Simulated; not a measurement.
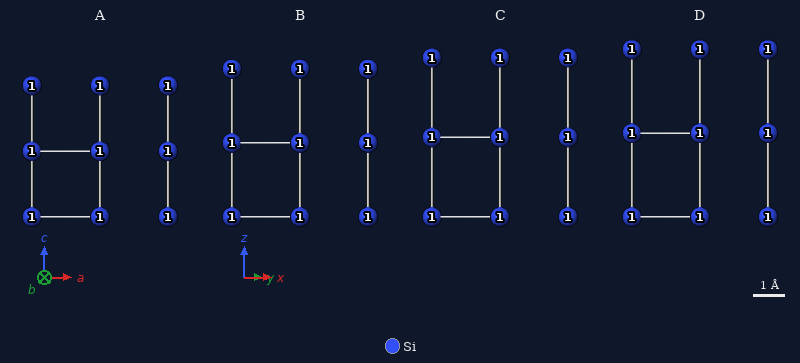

Frames of a one-coordinate scan of crystalline Si (P6/mmm). x, y and z are the Cartesian axes of the input. Style: ball-and-stick. Shown: the cell of the calculation, repeated 2 × 3 × 2 with one cell outlined, along the b axis.

These are results of an electronic-structure code, DFT LDA, scalar-relativistic, plane waves, PAW, not measurements. Settings: plane-wave cutoff 420 eV; k-point mesh 24 × 24 × 20; occupations gaussian; smearing width 0.15 eV; no spin polarisation. Energies (free energies at the smearing named) are counted from the cell as listed in its source, which wasn't relaxed.

### Which coordinate changes from frame to frame?

The cell is strained along z alone, with the atoms kept at their fractional coordinates. In the frames the strain is −0.1125 (A), 0.00 (B), 0.075 (C), 0.1312 (D). Their energies are 238 meV/atom, 0 meV/atom, 70 meV/atom, 169 meV/atom.

Timing: 10 of the runs behind this (LDA single point) took 9.4 to 17 s of wall time each (median 11 s), on one thread of Intel Xeon at 2.5 GHz (Skylake/Cascade Lake). The hosts were shared, and the program was a development build.
